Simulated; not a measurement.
**Al3Cu: density, localisation and related maps**

Input

```
crystal:
  lattice:
    - [2.7796830105, 0.0, 0.0]
    - [0.0, 5.559366021, 0.0]
    - [0.0, 0.0, 7.6029571]
  atoms:
    - { symbol: Al, position: [0.0177495112, 0.5030753213, 0.5027511667] }
    - { symbol: Al, position: [0.0177495112, 0.0030753213, 0.5027511667] }
    - { symbol: Al, position: [0.5177495112, 0.2530753213, 0.2234395894] }
    - { symbol: Al, position: [0.5177495112, 0.7530753213, 0.2234395894] }
    - { symbol: Al, position: [0.3757534214, 0.2284727512, 0.7600534107] }
    - { symbol: Al, position: [0.5177495112, 0.7530753213, 0.782062744] }
    - { symbol: Cu, position: [0.0177495112, 0.0030753213, 0.0027511667] }
    - { symbol: Cu, position: [0.0177495112, 0.5030753213, 0.0027511667] }
basis:
  ecutwfc: 420
kpoints:
  mp_grid: { grid: [12, 6, 6] }
hamiltonian:
  xc: pbesol
scf:
  occupations: { method: gaussian, width: 0.15 }
output:
  forces: true
  stress: true
  eigenvalues: true
  write_density: true
  write_potential: true
  elf: true
  volumetric_format: npy
```

Command:

```sh
dft run input.yaml --threads 2 --pin off --max-ram 5120MiB --backend cpu --events-out ev --progress --plain --runs-dir out
```

Below, planes, directions and counts refer to the conventional cell (a = 2.78 Å, b = 5.56 Å, c = 7.60 Å, α = 90.00°, β = 90.00°, γ = 90.00°).

Space group P1; a structure from a database of computed crystals, not necessarily the ambient phase; changed on purpose from its base cell (atom 5 moved 0.45 A); not relaxed (largest force 1.6 eV/Å); computed without spin polarisation.

Computed with DFT PBEsol, scalar-relativistic, plane waves, PAW.

The density is the valence pseudo-density of a PAW calculation; it isn't the true density close to the nuclei.

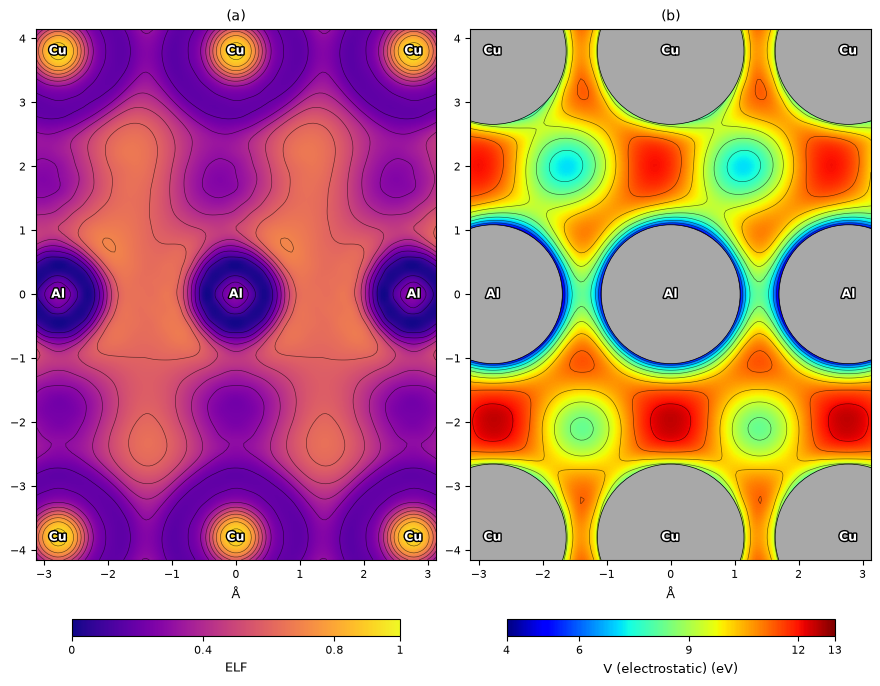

Figure 1. (a) electron localisation function; (b) electrostatic potential energy of an electron on the (010) plane of the conventional cell. Grey discs cover the atomic cores in the potential map.

Question: What do the fields say about this system?

Answer:
- The section cuts through Al and Cu sites.
- Cu–Cu (2.78 Å): the ELF is about 0.25 at the midpoint: no shared electron pair shows on this line.
- Al–Al (2.78 Å): the ELF peaks at about 0.65 between the atoms.
- The features right at Cu lie inside the PAW spheres, where the map follows smoothed inner orbitals and isn't to be read closely.
- Outside the cores the potential energy rises away from the atoms and is highest about 1.8 Å from the nearest atoms; its zero is arbitrary.

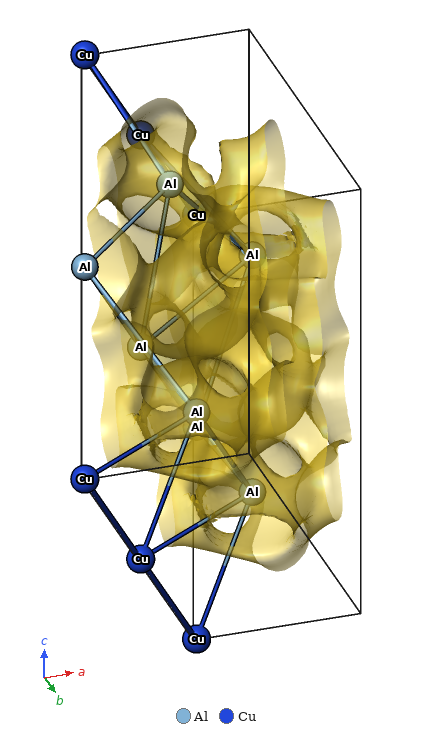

Figure 2. Isosurface of the electron localisation function at 0.55 (yellow), seen at an oblique angle. Core shells and regions of very low density are left out. Sticks mark near contacts.

Question: Describe the localisation domains.

Answer: The ELF exceeds this value in sheets that run through the cell in two directions, counted in one cell of 8 atoms. Regions shared between cells count once.


Al–Cu (2.44 Å): the ELF peaks at about 0.65 between the atoms. Al–Al (2.53 Å): the ELF peaks at about 0.75 between the atoms.

Question: Does the calculation give a band gap?

Answer: It has no gap at the Fermi level at this level of theory.

Cost: the PBEsol single point behind this (8 atoms in its input) took 52 s of wall time on 2 threads of Intel Xeon Platinum 8488C (Sapphire Rapids), with a peak memory of 0.9 GiB. The host was shared with other jobs. The program was a development build.
